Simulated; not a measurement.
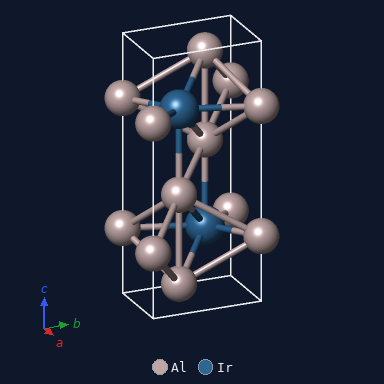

System: a slab cut from Al₃Ir (slab content Al₁₈Ir₆), space group P6_3/mmc (No. 194). The picture shows the bulk cell.

The given structure:
```yaml
crystal:
  lattice:
    - [4.29750, 0.00000, 0.00000]
    - [-2.14880, 3.72180, 0.00000]
    - [0.00000, 0.00000, 7.79540]
  atoms:
    - { symbol: Al, position: [0.00000, 0.00000, 0.25000] }
    - { symbol: Al, position: [0.00000, 0.00000, 0.75000] }
    - { symbol: Al, position: [0.33333, 0.66667, 0.57895] }
    - { symbol: Al, position: [0.66667, 0.33333, 0.07895] }
    - { symbol: Al, position: [0.66667, 0.33333, 0.42105] }
    - { symbol: Al, position: [0.33333, 0.66667, 0.92105] }
    - { symbol: Ir, position: [0.33333, 0.66667, 0.25000] }
    - { symbol: Ir, position: [0.66667, 0.33333, 0.75000] }
```

How it was computed, with an electronic-structure code: spacing and rumpling of the atomic planes of a slab cut from the relaxed bulk cell along the Miller plane (conventional indices), bottom to top, after all atoms relax, plane waves with PAW datasets, Γ-centred k mesh. Level: PBE, no spin polarisation.

- space group in which the indices count: 194
- Miller index h: 1
- Miller index k: 0
- Miller index l: 0
- top plane: Al2Ir
- bottom plane: Al
- planes: 9
- surface cell: (1, 1)
- slab thickness as cut: 9.92 Å
- vacuum: 15 Å
- surface area: 33.5 Å²
- surface a: 4.298 Å
- surface b: 7.795 Å
- surface angle: 90 °
- slab atoms: 24
- wave cutoff: 420 eV
- k mesh: 8×5×1
- occupations: Gaussian
- smearing width: 0.1 eV
- boundary: dipole corrected

Predict the spacing change of each pair of planes. The cases: 1–2; 2–3; 3–4; 4–5; 5–6; 6–7; 7–8; 8–9.

The least value, −0.324 Å, is that of 8–9, and the largest, 0.227 Å, that of 7–8.

```json
{"pair of planes": "1–2", "spacing change (Å)": "0.095", "spacing to next (Å)": "1.336", "content of the two planes": "Al2 and Al2Ir"}
{"pair of planes": "2–3", "spacing change (Å)": "0.018", "spacing to next (Å)": "1.258", "content of the two planes": "Al2Ir and Al2Ir"}
{"pair of planes": "3–4", "spacing change (Å)": "0.001", "spacing to next (Å)": "1.242", "content of the two planes": "Al2Ir and Al2"}
{"pair of planes": "4–5", "spacing change (Å)": "-0.006", "spacing to next (Å)": "1.235", "content of the two planes": "Al2 and Al2Ir"}
{"pair of planes": "5–6", "spacing change (Å)": "0.051", "spacing to next (Å)": "1.292", "content of the two planes": "Al2Ir and Al2Ir"}
{"pair of planes": "6–7", "spacing change (Å)": "-0.088", "spacing to next (Å)": "1.152", "content of the two planes": "Al2Ir and Al2"}
{"pair of planes": "7–8", "spacing change (Å)": "0.227", "spacing to next (Å)": "1.467", "content of the two planes": "Al2 and Al2Ir"}
{"pair of planes": "8–9", "spacing change (Å)": "-0.324", "spacing to next (Å)": "0.916", "content of the two planes": "Al2Ir and Al2Ir"}
```

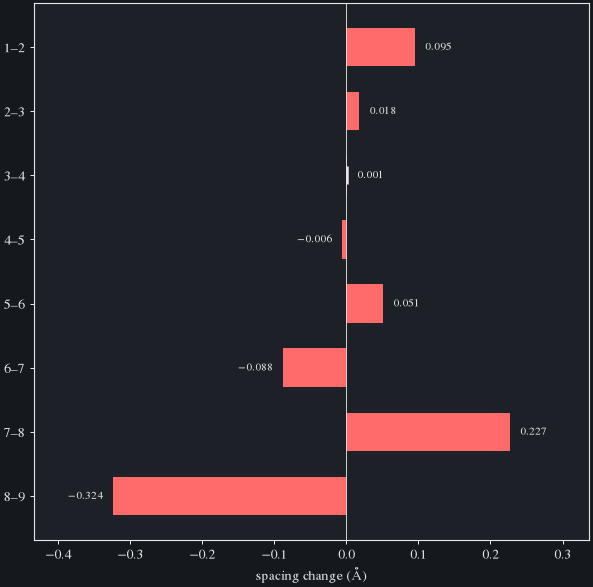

Caveats: k mesh lowers the symmetry in the bulk run; no spin-orbit coupling, which matters for these elements.

Wall time of the runs: PBE cell relaxation (8 atoms), 8.2 s; PBE single point (2 runs, 8 to 24 atoms), 3.9 to 18 s each; PBE relaxation (24 atoms), 2.3 min. They ran on 4 threads of Intel Xeon Platinum 8559C (Emerald Rapids). Launch command: `dft run input.yaml --threads 4 --pin off --max-ram 10240MiB --backend cpu --events-out ev --progress --plain --runs-dir out`. Each time covers all that its run computed. The hosts were shared, and the program was a development build.
